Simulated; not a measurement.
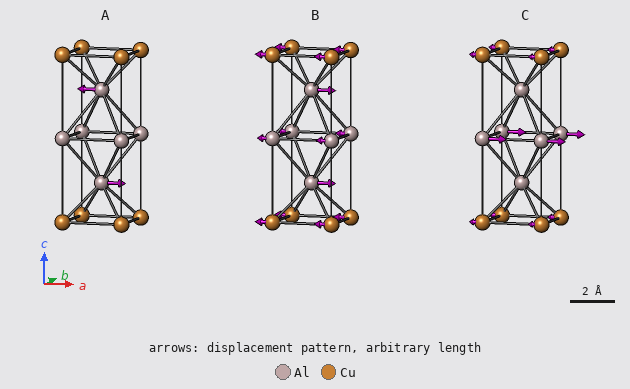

Modes of a crystal of Al3Cu at 1.02 times its rest volume, space group P4/mmm (No. 123), at the zone centre (one member of each degenerate set). Displacements are drawn as purple arrows; their common scale and sign are arbitrary. The picture is a ball-and-stick view of the cell of the calculation, seen slightly off an axis.

These are results of DFT PBE, scalar-relativistic, plane waves, PAW, not measurements.

The frequencies depend somewhat on the k-mesh and the smearing.

Q: Give the symmetry species and the selection rules of each.

A: A is E_g, Raman-active by symmetry (152 cm⁻¹). B is E_u, infrared-active by symmetry (187 cm⁻¹). C is E_u, infrared-active by symmetry (82 cm⁻¹). The crystal has a centre of inversion, so no mode is both. In a metal the free carriers screen the infrared response.

Run time: the PBE phonon run behind this took 87 s (wall time) on one thread of AMD EPYC 9R45 (Zen 5), with a peak memory of 1.5 GiB. The host was shared, and the program was a development build.
